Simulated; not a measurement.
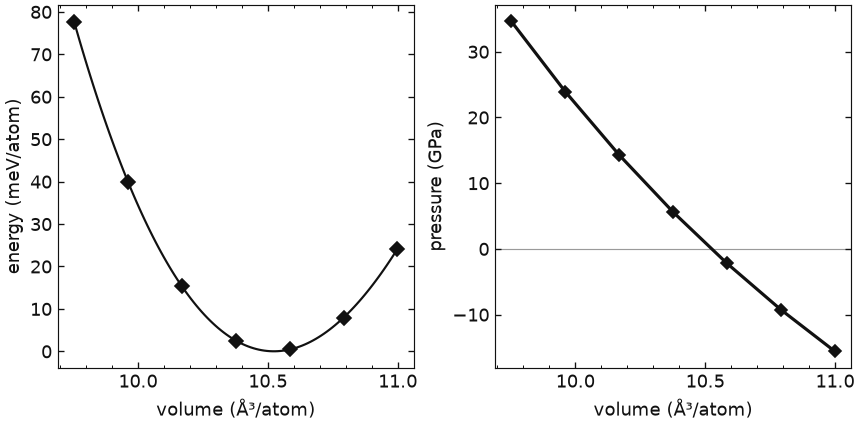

The plot gives the computed energy and pressure against volume for WC, space group P-6m2 (No. 187).

Cell as given: a = 2.906 Å, b = 2.907 Å, c = 2.837 Å, α = 90.00°, β = 90.00°, γ = 120.00°; 2 atoms.

Computed with an electronic-structure code: plane-wave DFT, no spin polarisation; energies at scaled volumes of the given cell, shape and fractions fixed, counted from the fit's minimum, third-order Birch-Murnaghan fit. Level: PBE.

k mesh 10×10×9; occupations Fermi–Dirac; smearing width 0.05 eV; potentials built-in PAW; wave cutoff 420 eV; density cutoff 1680 eV.

Give the fitted equation-of-state parameters.

A third-order Birch–Murnaghan fit gives V0 = 10.52 Å³/atom, B0 = 388 GPa and B′ = 4.2.

How does the pressure vary with volume?

It falls from 34.59 GPa at volume 9.75 Å³/atom to −15.59 GPa at 11.00 Å³/atom, and changes sign near 10.52 Å³/atom.

Caveats: the atomic fractions, and in a volume scan the shape, are frozen while scaling, which makes layered, chain and framework solids too stiff.

A run of the PBE equation of state behind this (2 atoms in its input) took 15 s (wall time) on one thread of Intel Xeon at 2.3 GHz. The host was shared, so the time is rough. The program was a development build.
